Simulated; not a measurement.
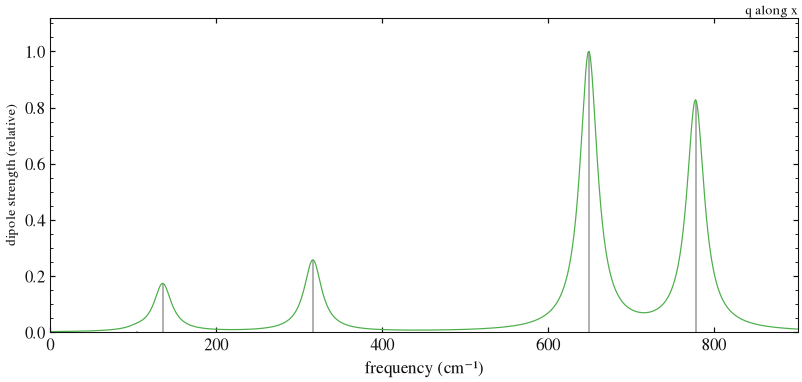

The plot gives the computed polar optical modes, transverse and longitudinal, approaching the zone centre along x for ZrPbO₃, space group Pm-3m (No. 221). Lines are broadened by Lorentzians of 26 cm⁻¹ full width; the spectrum is scaled to its strongest line. Modes with imaginary frequency are left out of the spectrum.

Starting cell:
```yaml
crystal:
  lattice:
    - [4.05717, 0.00000, 0.00000]
    - [0.00000, 4.05717, 0.00000]
    - [0.00000, 0.00000, 4.05717]
  atoms:
    - { symbol: Zr, position: [0.00000, 0.00000, 0.00000] }
    - { symbol: Pb, position: [0.50000, 0.50000, 0.50000] }
    - { symbol: O, position: [0.50000, 0.00000, 0.00000] }
    - { symbol: O, position: [0.00000, 0.00000, 0.50000] }
    - { symbol: O, position: [0.00000, 0.50000, 0.00000] }
```

Calculation: optical phonons of an insulator on the approach to the zone centre along x, y and z with the field of polar modes, imaginary frequencies are negative; plane waves with PAW datasets. Level: PBE, no spin polarisation.

- wave cutoff: 420 eV
- k mesh: 8×8×8
- occupations: fixed
- pressure: 18 GPa

### Which of the stronger lines are transverse and which longitudinal?

The transverse (TO, twofold) lines lie at 136.1 and 649.6 and the longitudinal (LO) ones at 317.1 and 778.3 cm⁻¹, the same along x, y and z by the cubic symmetry.

Keep in mind: response not fully shown to be converged on the k mesh.

Run time: the PBE phonon run behind this took 79 s (wall time) on one thread of AMD EPYC 9R45 (Zen 5), with a peak memory of 1.6 GiB. Command: `dft run input.yaml --threads 1 --pin off --max-ram 3072MiB --backend cpu --events-out ev --progress --plain --runs-dir out`. The host was shared, so the time is rough. The program was a development build.
